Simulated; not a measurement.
Consider SnPd₃.

The calculation's input:

```
crystal:
  lattice:
    - [3.9742645026, 0.0, 0.0]
    - [0.0, 3.9742645026, 0.0]
    - [0.0, 0.0, 3.9742645026]
  atoms:
    - { symbol: Sn, position: [0.0, 0.0, 0.0] }
    - { symbol: Pd, position: [0.0, 0.5, 0.5] }
    - { symbol: Pd, position: [0.5, 0.0, 0.5] }
    - { symbol: Pd, position: [0.5, 0.5, 0.0] }
basis:
  ecutwfc: 420
kpoints:
  mp_grid: { grid: [10, 10, 10] }
hamiltonian:
  xc: pbesol
scf:
  occupations: { method: gaussian, width: 0.1 }
output:
  forces: true
  stress: true
  eigenvalues: true
  write_density: true
  write_potential: true
  elf: true
  volumetric_format: npy
relax:
  adjacent_minimum: "off"
  f_tol: 0.01
  max_steps: 60
  cell: { stress_tol: 0.1 }
```

Launched as:

```sh
dft run input.yaml --threads 1 --pin off --max-ram 2560MiB --backend cpu --events-out ev --progress --plain --runs-dir out
```

Below, planes, directions and counts refer to the conventional cell (a = 3.97 Å, b = 3.97 Å, c = 3.97 Å, α = 90.00°, β = 90.00°, γ = 90.00°).

Space group Pm-3m.

The calculation used DFT PBEsol, scalar-relativistic, plane waves, PAW.

### What can the converged valence pseudo-density and electron localisation function tell about the bonding?

Sn–Pd (2.81 Å): ρ is about 0.29 e/Å³ halfway; the ELF is about 0.25 at the midpoint: no localised pair shows between them.

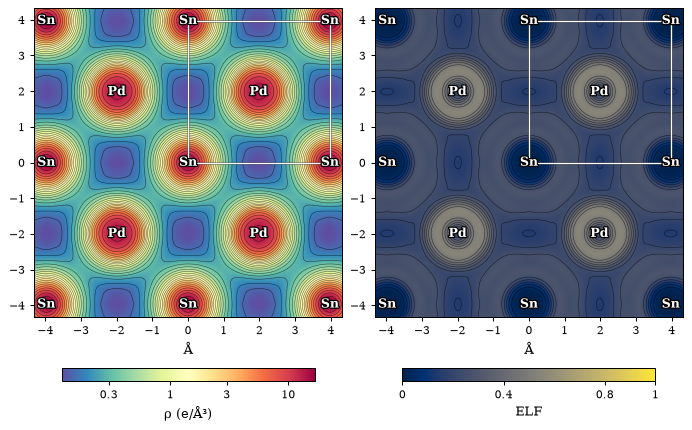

Computed valence pseudo-density and electron localisation function on the (100) plane of the conventional cell, in this order. 

Cost: the PBEsol cell relaxation behind this (4 atoms in its input) took 21 s of wall time on one thread of Arm Neoverse V1, with a peak memory of 0.4 GiB. The host was shared with other jobs. The program was a development build.
